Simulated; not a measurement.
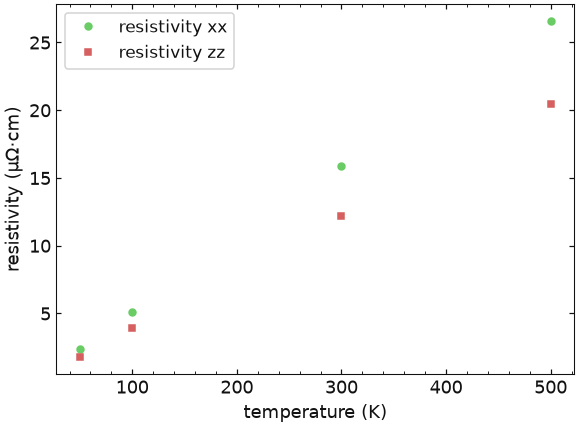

The plot gives the computed resistivity xx and resistivity zz against temperature for Cd₂Hg, space group I4/mmm (No. 139).

Structure:
```
CELL_PARAMETERS angstrom
-2.01035 2.01035 4.42340
2.01035 -2.01035 4.42340
2.01035 2.01035 -4.42340
ATOMIC_POSITIONS crystal
Cd 0.33386 0.33386 0.00000
Cd 0.66614 0.66614 0.00000
Hg 0.00000 0.00000 0.00000
```

Calculation: plane-wave density functional theory, PAW datasets, Methfessel-Paxton smearing 0.2 eV: resistivity and Hall coefficient from the Boltzmann equation with scattering by harmonic phonons alone, displaced supercell. Level: PBE, no spin polarisation.

PAW set soft_2; wave cutoff 420 eV; k mesh 12×12×12; supercell (2, 2, 2); fine mesh 24×24×24.

The point at temperature 200 K is left out of the plot. What does the calculation give there?

| temperature (K) | resistivity xx (μΩ·cm) | resistivity zz (μΩ·cm) |
| --- | --- | --- |
| 200 | 10.5 | 8.1 |

Limits of the calculation: no spin-orbit coupling, which matters for these elements; not converged in the fine mesh; small supercell, couplings not converged in it.

The PBE phonon run behind this took 23 min (wall time) on 8 threads of Arm Neoverse V1, with a peak memory of 12 GiB. Command: `dft run input.yaml --threads 8 --pin off --max-ram 15360MiB --backend cpu --events-out ev --progress --plain --runs-dir out`. The host was shared, and the program was a development build.
